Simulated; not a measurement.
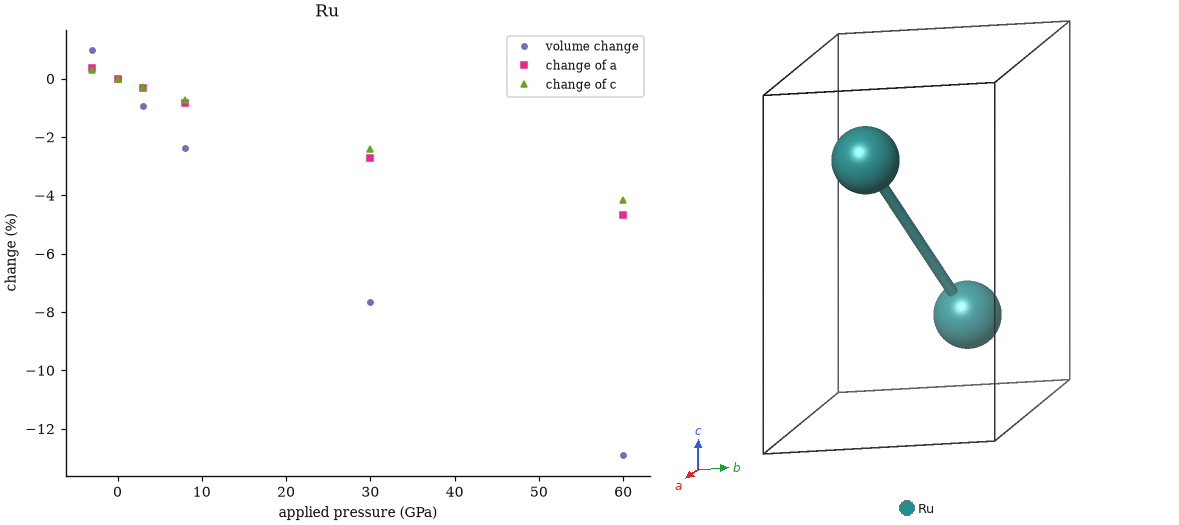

The plot gives the computed volume change, change of a and change of c against applied pressure for Ru, space group P6_3/mmc (No. 194). The conventional cell is drawn beside the plot.

Cell as given: a = 2.720 Å, b = 2.720 Å, c = 4.297 Å, α = 90.00°, β = 90.00°, γ = 120.00°; 2 atoms.

Method: volume, enthalpy and cell of a crystal along a series of hydrostatic pressures at zero temperature, keeping its symmetry; changes are against the given cell; the k mesh follows the cell and the gap; plane waves with PAW datasets, Γ-centred k mesh. Level: PBE, no spin polarisation.

| setting | value |
| --- | --- |
| wave cutoff | 420 eV |
| occupations | Gaussian |
| k mesh at zero pressure | 18×18×10 |
| smearing width at zero pressure | 0.1 eV |

The change of b equals the change of a.

The point at applied pressure 15 GPa is left out of the plot. What does the calculation give there?

| applied pressure (GPa) | volume change (%) | change of a (%) | change of c (%) |
| --- | --- | --- | --- |
| 15 | −4.24 | −1.50 | −1.31 |

Cost: 7 timed runs behind this (inputs of 2 atoms) took 18 to 29 s of wall time each (median 22 s), on one thread of Intel Xeon Platinum 8488C (Sapphire Rapids). For example: PBE cell relaxation, 29 s. The hosts were shared with other jobs. The program was a development build.
